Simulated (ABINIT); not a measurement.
# CuTe: optical-spectrum calculation (part 2 of 2)

CuTe (Pmmn, 4 atoms in the cell); Kohn-Sham DFT of a periodic cell, PBEsol, PseudoDojo NC SR PBEsol v0.4.1 standard, no spin polarisation (ABINIT 10.8.3); cutoff 1142.88 eV, 8×8×4 k-mesh, fermi-dirac of 0.05 eV. The structure derives from an entry of the Crystallography Open Database.

What the program printed, continued
```
 cartesian forces (eV/Angstrom) at end:
    1      0.00000000000000    -0.00000000000000    -0.35190866027969
    2      0.00000000000000     0.00000000000000     0.35190866027969
    3     -0.00000000000000     0.00000000000000    -0.15094317800557
    4     -0.00000000000000     0.00000000000000     0.15094317800557
 frms,max,avg= 1.5632421E-01 3.5190866E-01   0.000E+00  0.000E+00  0.000E+00 e/A
 length scales=  5.962085927239  7.732759307215 13.144934931815 bohr
              =  3.155000000000  4.092000000000  6.956000000000 angstroms
 Fermi (or HOMO) energy (hartree) =   0.22239   Average Vxc (hartree)=  -0.40132
 Eigenvalues (hartree) for nkpt=  32  k points:
 kpt#   1, nband= 42, wtk=  0.03125, kpt=  0.0625  0.0625  0.1250 (reduced coord)
  -3.90260   -3.90242   -2.34469   -2.34444   -2.34440   -2.34332   -2.34070   -2.33997
  -1.14203   -1.14203   -1.13971   -1.13966   -1.13910   -1.13908   -1.13708   -1.13699
  -1.13683   -1.13681   -0.25711   -0.22352   -0.01452    0.06784    0.07159    0.10149
   0.10268    0.11024    0.11593    0.11867    0.12975    0.13423    0.13908    0.15777
   0.18178    0.22139    0.27211    0.29439    0.31802    0.32005    0.36684    0.40819
   0.50851    0.52269
      occupation numbers for kpt#   1
   2.00000    2.00000    2.00000    2.00000    2.00000    2.00000    2.00000    2.00000
   2.00000    2.00000    2.00000    2.00000    2.00000    2.00000    2.00000    2.00000
   2.00000    2.00000    2.00000    2.00000    2.00000    2.00000    2.00000    2.00000
   2.00000    2.00000    2.00000    2.00000    2.00000    2.00000    2.00000    2.00000
   2.00000    1.26642    0.00000    0.00000    0.00000    0.00000    0.00000    0.00000
   0.00000    0.00000
 prteigrs : prtvol=0 or 1, do not print more k-points.

--- !EnergyTerms
iteration_state     : {dtset: 1, }
comment             : Components of total free energy in Hartree
kinetic             :  2.88056607014645E+02
hartree             :  2.47569742189801E+02
xc                  : -9.50057466028121E+01
Ewald energy        : -2.73330746394410E+02
psp_core            :  1.35054240838696E+01
local_psp           : -6.42734716613400E+02
non_local_psp       : -1.26336610097681E+02
internal            : -5.88276046419988E+02
'-kT*entropy'       : -5.90721982100043E-04
total_energy        : -5.88276637141970E+02
total_energy_eV     : -1.60078227927570E+04
band_energy         : -6.38941102199680E+01
...

 Cartesian components of stress tensor (hartree/bohr^3)
  sigma(1 1)=  4.03300866E-05  sigma(3 2)=  0.00000000E+00
  sigma(2 2)=  1.51511358E-04  sigma(3 1)=  0.00000000E+00
  sigma(3 3)=  1.14251603E-04  sigma(2 1)=  0.00000000E+00

-Cartesian components of stress tensor (GPa)         [Pressure= -3.0019E+00 GPa]
- sigma(1 1)=  1.18655211E+00  sigma(3 2)=  0.00000000E+00
- sigma(2 2)=  4.45761805E+00  sigma(3 1)=  0.00000000E+00
- sigma(3 3)=  3.36139822E+00  sigma(2 1)=  0.00000000E+00

================================================================================
== DATASET  2 ==================================================================

--- !DatasetInfo
iteration_state: {dtset: 2, }
dimensions: {natom: 4, nkpt: 32, mband: 45, nsppol: 1, nspinor: 1, nspden: 1, mpw: 7902, }
cutoff_energies: {ecut:  42.0, pawecutdg:  -1.0, }
electrons: {nelect:   7.00000000E+01, charge:   0.00000000E+00, occopt:   3.00000000E+00, tsmear:   1.83747000E-03, }
meta: {optdriver: 0, ionmov: 0, optcell: 0, iscf: -3, paral_kgb: 0, }
...

 mkfilename : getden/=0, take file _DEN from output of DATASET   1.

 Real(R)+Recip(G) space primitive vectors, cartesian coordinates (Bohr,Bohr^-1):
 R(1)=  5.9620859  0.0000000  0.0000000  G(1)=  0.1677265  0.0000000  0.0000000
 R(2)=  0.0000000  7.7327593  0.0000000  G(2)=  0.0000000  0.1293199  0.0000000
 R(3)=  0.0000000  0.0000000 13.1449349  G(3)=  0.0000000  0.0000000  0.0760749
 Unit cell volume ucvol=  6.0602587E+02 bohr^3
 Angles (23,13,12)=  9.00000000E+01  9.00000000E+01  9.00000000E+01 degrees

 getcut: wavevector=  0.0000  0.0000  0.0000  ngfft=  36  48  80
         ecut(hartree)=     42.000   => boxcut(ratio)=   2.06973
--------------------------------------------------------------------------------

================================================================================

--- !BeginCycle
iteration_state: {dtset: 2, }
solver: {iscf: -3, nstep: 120, nline: 4, wfoptalg: 0, }
tolerances: {tolwfr: 1.00E-12, }
...

     iter   Etot(hartree)      deltaE(h)  residm     vres2
 Non-SCF case, kpt    1 (  0.06250  0.06250  0.12500), residuals and eigenvalues=
  4.74E-13  8.55E-13  5.91E-13  2.14E-13  2.07E-13  9.01E-13  5.62E-13  7.82E-13
  4.28E-13  3.44E-13  2.53E-13  3.88E-13  5.97E-13  1.69E-13  1.77E-13  2.83E-13
  7.89E-13  1.92E-13  8.70E-13  7.91E-13  4.23E-13  3.24E-13  6.58E-13  7.39E-13
  8.42E-13  5.68E-13  6.59E-13  8.85E-13  2.86E-13  6.90E-13  9.63E-13  6.88E-13
  6.25E-13  9.95E-13  4.48E-13  6.76E-13  2.89E-13  8.20E-13  3.99E-13  8.59E-13
  5.49E-13  3.09E-12  9.27E-13  1.25E-10  4.40E-09
 -3.9026E+00 -3.9024E+00 -2.3447E+00 -2.3444E+00 -2.3444E+00 -2.3433E+00
 -2.3407E+00 -2.3400E+00 -1.1420E+00 -1.1420E+00 -1.1397E+00 -1.1397E+00
 -1.1391E+00 -1.1391E+00 -1.1371E+00 -1.1370E+00 -1.1368E+00 -1.1368E+00
 -2.5711E-01 -2.2352E-01 -1.4517E-02  6.7841E-02  7.1589E-02  1.0149E-01
  1.0268E-01  1.1024E-01  1.1593E-01  1.1867E-01  1.2975E-01  1.3423E-01
  1.3908E-01  1.5777E-01  1.8178E-01  2.2139E-01  2.7211E-01  2.9439E-01
  3.1802E-01  3.2005E-01  3.6684E-01  4.0819E-01  5.0851E-01  5.2262E-01
  5.2673E-01  5.5412E-01  5.7505E-01
 prteigrs : prtvol=0 or 1, do not print more k-points.

--- !ResultsGS
iteration_state: {dtset: 2, }
comment   : Summary of ground state results
lattice_vectors:
- [  5.9620859,   0.0000000,   0.0000000, ]
- [  0.0000000,   7.7327593,   0.0000000, ]
- [  0.0000000,   0.0000000,  13.1449349, ]
lattice_lengths: [   5.96209,    7.73276,   13.14493, ]
lattice_angles: [ 90.000,  90.000,  90.000, ] # degrees, (23, 13, 12)
lattice_volume:   6.0602587E+02
convergence: {deltae:  0.000E+00, res2:  0.000E+00, residm:  9.999E-13, diffor:  0.000E+00, }
etotal    :  -5.88276637E+02
entropy   :   0.00000000E+00
fermie    :   2.22390081E-01
cartesian_stress_tensor: null
pressure_GPa: null
xred      :
- [  5.0000E-01,   5.0000E-01,   7.7870E-01, Te]
- [  0.0000E+00,   0.0000E+00,   2.2130E-01, Te]
- [  5.0000E-01,   0.0000E+00,   5.4730E-01, Cu]
- [  0.0000E+00,   5.0000E-01,   4.5270E-01, Cu]
cartesian_forces: null
force_length_stats: {min: null, max: null, mean: null, }
...

 Integrated electronic density in atomic spheres:
 ------------------------------------------------
 Atom  Sphere_radius  Integrated_density
    1        2.00000         11.92199549
    2        2.00000         11.92199549
    3        2.00000         17.32445131
    4        2.00000         17.32445131
================================================================================

 ----iterations are completed or convergence reached----

 Mean square residual over all n,k,spin=   52.083E-14; max=  99.990E-14
 reduced coordinates (array xred) for    4 atoms
       0.500000000000      0.500000000000      0.778700000000
       0.000000000000      0.000000000000      0.221300000000
       0.500000000000      0.000000000000      0.547300000000
       0.000000000000      0.500000000000      0.452700000000

 cartesian coordinates (angstrom) at end:
    1      1.57750000000000     2.04600000000000     5.41663720000000
    2      0.00000000000000     0.00000000000000     1.53936280000000
    3      1.57750000000000     0.00000000000000     3.80701880000000
    4      0.00000000000000     2.04600000000000     3.14898120000000
 length scales=  5.962085927239  7.732759307215 13.144934931815 bohr
              =  3.155000000000  4.092000000000  6.956000000000 angstroms
 Eigenvalues (hartree) for nkpt=  32  k points:
 kpt#   1, nband= 45, wtk=  0.03125, kpt=  0.0625  0.0625  0.1250 (reduced coord)
  -3.90260   -3.90242   -2.34469   -2.34444   -2.34440   -2.34332   -2.34070   -2.33997
  -1.14203   -1.14203   -1.13971   -1.13966   -1.13910   -1.13908   -1.13708   -1.13699
  -1.13683   -1.13681   -0.25711   -0.22352   -0.01452    0.06784    0.07159    0.10149
   0.10268    0.11024    0.11593    0.11867    0.12975    0.13423    0.13908    0.15777
   0.18178    0.22139    0.27211    0.29439    0.31802    0.32005    0.36684    0.40819
   0.50851    0.52262    0.52673    0.55412    0.57505
      occupation numbers for kpt#   1
   2.00000    2.00000    2.00000    2.00000    2.00000    2.00000    2.00000    2.00000
   2.00000    2.00000    2.00000    2.00000    2.00000    2.00000    2.00000    2.00000
   2.00000    2.00000    2.00000    2.00000    2.00000    2.00000    2.00000    2.00000
   2.00000    2.00000    2.00000    2.00000    2.00000    2.00000    2.00000    2.00000
   2.00000    1.26642    0.00000    0.00000    0.00000    0.00000    0.00000    0.00000
   0.00000    0.00000    0.00000    0.00000    0.00000
 prteigrs : prtvol=0 or 1, do not print more k-points.

--- !EnergyTerms
iteration_state     : {dtset: 2, }
comment             : Components of total free energy in Hartree
kinetic             :  2.88056603053185E+02
hartree             :  2.47569742189801E+02
xc                  : -9.50057466028121E+01
Ewald energy        : -2.73330746394410E+02
psp_core            :  1.35054240838696E+01
local_psp           : -6.42734716613400E+02
non_local_psp       : -1.26336608398415E+02
internal            : -5.88276048682182E+02
'-kT*entropy'       : -5.90722015481643E-04
total_energy        : -5.88276639404198E+02
...

--- !EnergyTermsDC
iteration_state     : {dtset: 2, }
comment             : '"Double-counting" decomposition of free energy'
band_energy         : -6.38941100584362E+01
Ewald energy        : -2.73330746394410E+02
psp_core            :  1.35054240838696E+01
xc_dc               : -2.64556614050968E+02
internal            : -5.88276046419944E+02
'-kT*entropy'       : -5.90722015481643E-04
total_energy_dc     : -5.88276637141960E+02
...

================================================================================
== DATASET  3 ==================================================================

--- !DatasetInfo
iteration_state: {dtset: 3, }
dimensions: {natom: 4, nkpt: 32, mband: 41, nsppol: 1, nspinor: 1, nspden: 1, mpw: 7902, }
cutoff_energies: {ecut:  42.0, pawecutdg:  -1.0, }
electrons: {nelect:   7.00000000E+01, charge:   0.00000000E+00, occopt:   3.00000000E+00, tsmear:   1.83747000E-03, }
meta: {optdriver: 8, wfk_task: 7, }
...

 mkfilename : getwfk/=0, take file _WFK from output of DATASET   2.

--------------------------------------------------------------------------------

 Computation of velocity matrix elements (DDK)

 Parameters extracted from the Abinit header:
    ecut:     42.0
    nkpt:    256
    mband:   45
    nsppol:  1
    nspinor: 1
    useylm:  0
    inclvkb: 2
    bmin: 1, bmax: 45
    Computing diagonal and off-diagonal matrix elements
    Between band index bmin: 1, bmax: 45

== END DATASET(S) ==============================================================
================================================================================

 -outvars: echo values of variables after computation  --------
            acell      5.9620859272E+00  7.7327593072E+00  1.3144934932E+01 Bohr
           etotal1    -5.8827663714E+02
           etotal2    -5.8827663714E+02
           etotal3     0.0000000000E+00
            fcart1     7.9387742631E-31 -1.5302317204E-31 -6.8435338622E-03
                       7.9387742631E-31  5.1007724014E-32  6.8435338622E-03
                      -1.3231290438E-30  5.1007724014E-32 -2.9353774617E-03
                      -2.6462580877E-31  5.1007724014E-32  2.9353774617E-03
            fcart3     0.0000000000E+00  0.0000000000E+00  0.0000000000E+00
                       0.0000000000E+00  0.0000000000E+00  0.0000000000E+00
                       0.0000000000E+00  0.0000000000E+00  0.0000000000E+00
                       0.0000000000E+00  0.0000000000E+00  0.0000000000E+00
           strten1     4.0330086640E-05  1.5151135797E-04  1.1425160321E-04
                       0.0000000000E+00  0.0000000000E+00  0.0000000000E+00
           strten3     0.0000000000E+00  0.0000000000E+00  0.0000000000E+00
                       0.0000000000E+00  0.0000000000E+00  0.0000000000E+00
           xangst      1.5775000000E+00  2.0460000000E+00  5.4166372000E+00
                       0.0000000000E+00  0.0000000000E+00  1.5393628000E+00
                       1.5775000000E+00  0.0000000000E+00  3.8070188000E+00
                       0.0000000000E+00  2.0460000000E+00  3.1489812000E+00
             xred      5.0000000000E-01  5.0000000000E-01  7.7870000000E-01
                       0.0000000000E+00  0.0000000000E+00  2.2130000000E-01
                       5.0000000000E-01  0.0000000000E+00  5.4730000000E-01
                       0.0000000000E+00  5.0000000000E-01  4.5270000000E-01
 Calculation completed.
```

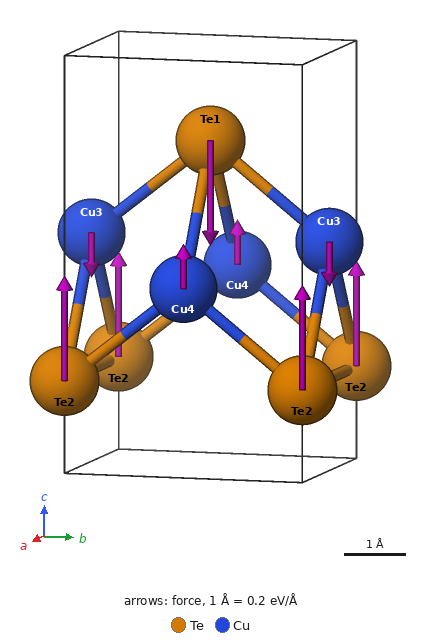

Fig. 1: Forces on the atoms as pink arrows (ball-and-stick view of the cell of the calculation, seen slightly off an axis; atoms are numbered from 1 in the order of the input). The largest act on Te1, Te2 (0.35 eV/Å); Cu3, Cu4 (0.15 eV/Å). The geometry is not a stationary point of this energy.

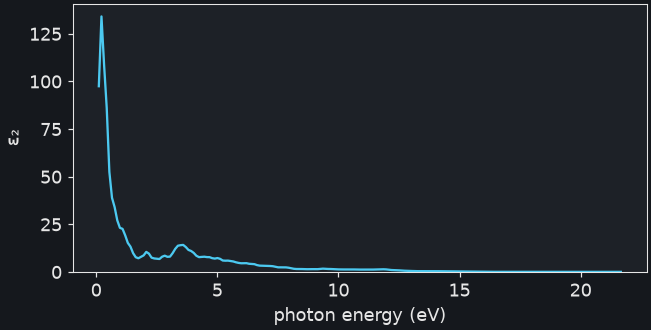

Fig. 2: Imaginary part of the dielectric function (first component that the program prints). The highest peak, 134.1, lies at 0.22 eV.

The run was set up as follows.

Input file
```
# Datasets
ndtset 3

# Pseudopotentials
pp_dirpath "./"
pseudos "Te.upf, Cu.upf"

# Structure
acell 3.155 4.092 6.956 Angstrom
rprim
     1.0000000000     0.0000000000     0.0000000000
     0.0000000000     1.0000000000     0.0000000000
     0.0000000000     0.0000000000     1.0000000000
ntypat 2
znucl 52 29
natom 4
typat 1 1 2 2
chkprim 0
chksymtnons 0
tolsym 1.0e-6
xred
            1/2            1/2   0.7787000000
            0.0            0.0   0.2213000000
            1/2            0.0   0.5473000000
            0.0            1/2   0.4527000000

# Plane-wave basis
ecut 42.0

# k points
ngkpt 8 8 4
nshiftk 1
shiftk 0.5 0.5 0.5
istwfk *1

# Exchange and correlation
ixc -116133

# Bands and occupations
occopt 3
tsmear 0.00183747

# SCF cycle
nstep 80

# Output
iomode 3
prteig 0
prtebands 0

# Dataset 1: ground state
nband1 42
tolvrs1 1.0e-12
prtden1 1
prtwf1 0
kptopt1 1

# Dataset 2: empty bands at fixed density
iscf2 -3
getden2 1
nband2 45
nbdbuf2 4
tolwfr2 1.0e-12
nstep2 120
prtden2 0
kptopt2 1

# Dataset 3: wave functions and velocity matrix elements in the full zone
optdriver3 8
wfk_task3 "wfk_optics_fullbz"
getwfk3 2
nband3 41
kptopt3 1
prtevk3 1
inclvkb3 2
```

File optic.abi
```
&FILES
 ddkfile_1 = 'runo_DS3_1_EVK.nc',
 ddkfile_2 = 'runo_DS3_2_EVK.nc',
 ddkfile_3 = 'runo_DS3_3_EVK.nc',
 wfkfile = 'runo_DS3_WFK.nc'
/
&PARAMETERS
 broadening = 0.005512,
 domega = 0.002,
 maxomega = 0.8,
 scissor = 0.000000,
 tolerance = 0.002
/
&COMPUTATIONS
 num_lin_comp = 3,
 lin_comp = 11,22,33,
 num_nonlin_comp = 0
/
```

Launched with:
```bash
mpirun --bind-to none -np 4 abinit run.abi > log 2>&1
optic optic.abi > optic.log 2>&1
```

Summary

| quantity | value |
| --- | --- |
| outcome | converged |
| space group (tolerance 0.01 Å) | Pmmn (59) |
| electrons treated | 70 |
| free energy | −16007.8228 eV |
| Fermi energy | 6.052 eV |
| pressure | −3.00 GPa |
| largest force (length of the vector) | 0.352 eV/Å |
| hardware | 4 threads of Arm Neoverse V2, 24 GiB of memory available, shared host |

Further notes kept with the run: Slow version without MPI-IO support. Processors send data to master. Points of doubt noted for this run: no intraband term.
